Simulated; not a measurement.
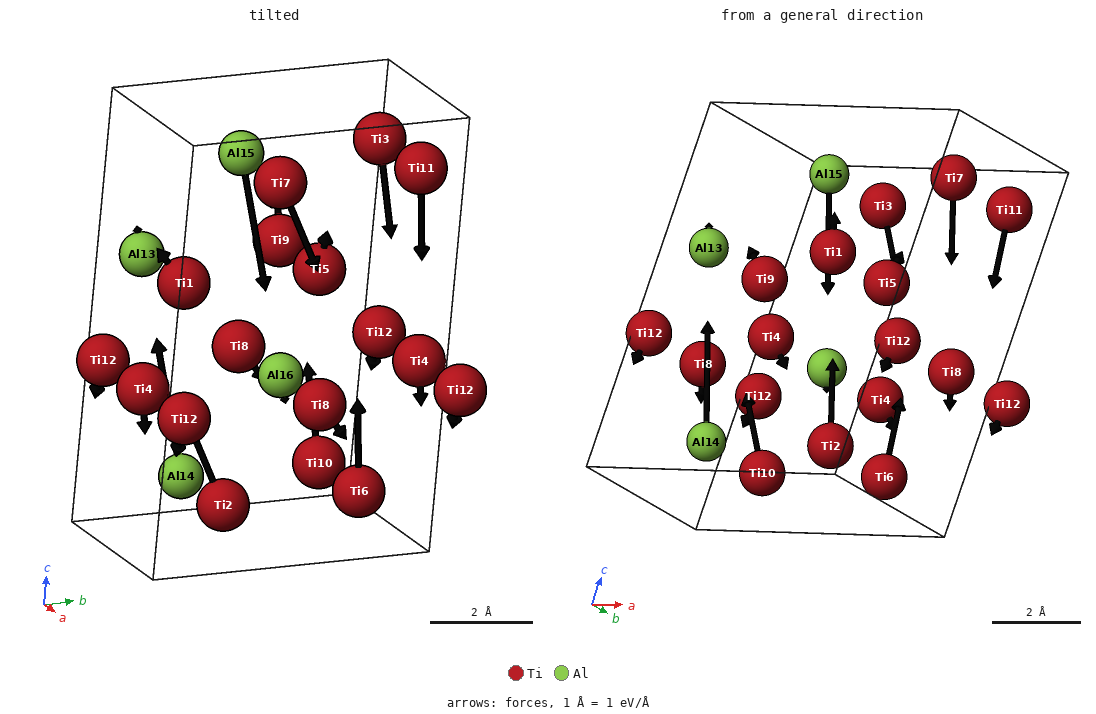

A spheres-only picture of a crystal structure, seen slightly off an axis and from a general direction. Atoms at the boundary of the cell (the run's own, in a reduced setting) (the box) are drawn once for each face, edge or corner they touch. The arrows are the computed forces on the atoms.

System: Ti$_{3}$Al. Computational set-up: DFT PBEsol, scalar-relativistic, plane waves, PAW, plane-wave cutoff 420 eV, k-points about 0.17 Å⁻¹ apart, Gaussian smearing of 0.15 eV, no spin polarisation.

Is the structure at rest?

No. The atoms still feel forces of up to about 2.5 eV/Å, far above a usual threshold of 0.01 to 0.03 eV/Å.

Name the atom under the greatest force.

Al14 and Al15, about 2.5 eV/Å.

It derives from a structure as deposited in the Crystallography Open Database. The cell was then strained or its atoms displaced on purpose. It was run through an electronic-structure code as a DFT input.

Run time: the PBEsol single point behind this (16 atoms in its input) took 20 s of wall time on 2 threads of AMD EPYC 9R45 (Zen 5), with a peak memory of 1.8 GiB. The host was shared, so the time is rough. The program was a development build.
